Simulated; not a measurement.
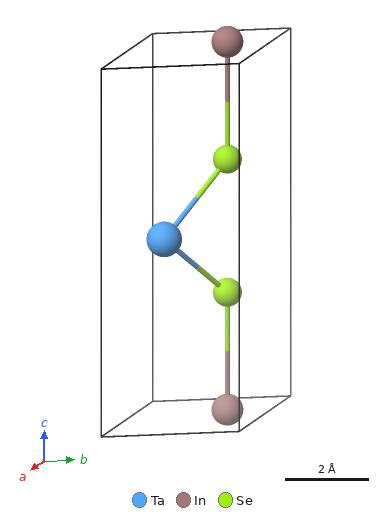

We look at a ball-and-stick model of the crystal slightly off an axis. The edges of the conventional unit cell are marked.

The box has a = 3.391 Å, b = 3.391 Å, c = 9.301 Å, α = 90.00°, β = 90.00°, γ = 120.00°.

Pairs joined by sticks: In–Se up to 3.41 Å, Se–Ta up to 3.25 Å (cut-off distances).

Question: What is the chemical formula?

Answer: TaInSe₂. The cell holds 1 Ta, 1 In, 2 Se, counting shared atoms by their share.

Question: Name the space group.

Answer: P-6m2 (No. 187), with Ta on 1f, In on 1c and Se on 2h.

Question: Is the bonded network molecular, chain-like, layered or three-dimensional?

Answer: The bonds build a three-dimensional framework.

The structure comes from a structure listed in the Materials Project. Earlier steps of the study may have refined or changed the cell and positions. An electronic-structure calculation with the program was run on it.

Cost: the PBE+D3(BJ) single point with spin-orbit coupling behind this (4 atoms in its input) took 6.4 min of wall time on one thread of Arm Neoverse V2. The host was shared with other jobs. The program was a development build.
